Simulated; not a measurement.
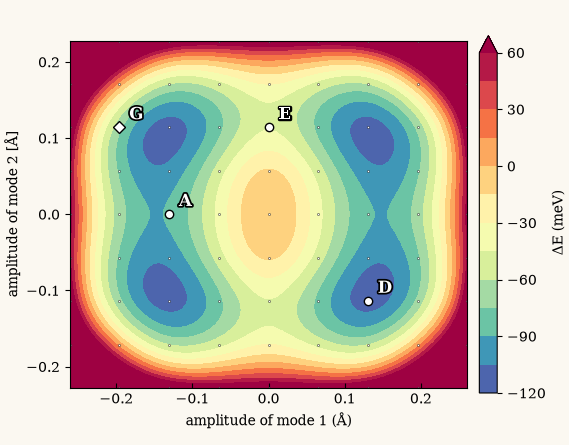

TaN (Fm-3m, No. 225; 4 atoms in the cell). The energy is mapped over two normal modes frozen in (zone-centre modes of the 4-atom cell of this scan, which folds in the wave vector (0, 1/2, 1/2) of the primitive cell). Coordinates scanned: (1) amplitude of mode 1 (273i cm⁻¹), largest displacement; (2) amplitude of mode 2 (76i cm⁻¹), largest displacement. Nothing is relaxed (the cell and all other modes fixed). The grid has 9 × 9 points; 25 points were computed and 56 follow by symmetry. Points are written as (first, second). All energies are given in meV per cell relative to the relaxed high-symmetry cell. All numbers below come from an electronic-structure code, DFT PBEsol, scalar-relativistic, plane waves, PAW. Settings: cutoff 520 eV, k-mesh 14×14×10 in the order of the run's cell vectors, gaussian smearing 0.15 eV, no spin polarisation.

The picture shows filled contours, dots at the grid points, one colour for all values above the top of the scale, lettered points. Between grid points the surface is interpolated.

> Rank the lettered points by energy, lowest first.

D (−111 meV), A (−88 meV), G (−71 meV), E (−46 meV).

> What kind of point is each of A, D, E: minimum, saddle, maximum or slope?

A: saddle point; D: minimum; E: saddle point. (In these two coordinates alone; a stationary point may lie a little off the grid point.)

PAW datasets: the set soft_1.

Timing: the run behind this (4 atoms in its input) took 13 min (wall time) on 2 threads of Intel Xeon at 2.5 GHz (Skylake/Cascade Lake). Command: `dft run input.yaml --threads 2 --pin off --max-ram 4096MiB --backend cpu --events-out ev --progress --plain --runs-dir out`. The host was shared, so the time is rough. The program was a development build.
